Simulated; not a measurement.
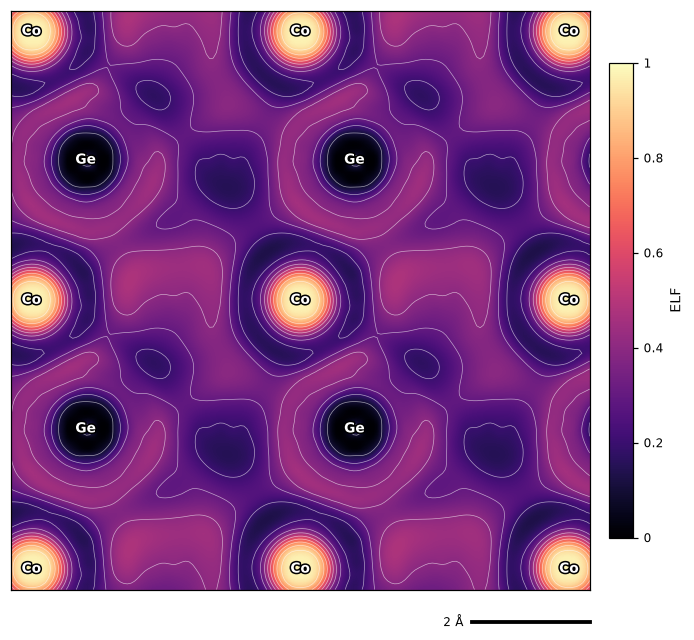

Figure 1: CoGe. Electron localisation function on the (100) plane of the calculation cell.

Space group P2₁3; a structure from a database of computed crystals, not necessarily the ambient phase; computed without spin polarisation.

Theory: DFT PBEsol, scalar-relativistic, plane waves, PAW.

Core electrons are frozen (PAW), and the valence fields are smoothed inside the atomic spheres.

Question: What does the map show?

Answer: The plane passes through Co and Ge nuclei.
Atoms just off the plane (Ge, 0.9 Å away) can leave unmarked features too.
Co–Ge (2.37 Å): the ELF is about 0.40 at the midpoint.
Co–Ge (2.56 Å): the ELF is about 0.40 at the midpoint.
The features right at Co lie inside the PAW spheres, where the map follows smoothed inner orbitals and isn't to be read closely.

Question: Metal or insulator at this level of theory?

Answer: It has no gap at the Fermi level in this calculation.

Run time: the PBEsol single point behind this (16 atoms in its input) needed 2.2 min of wall time on 2 threads of Intel Xeon Platinum 8259CL (Skylake/Cascade Lake), with a peak memory of 1.7 GiB. The host was shared with other jobs. The program was a development build.
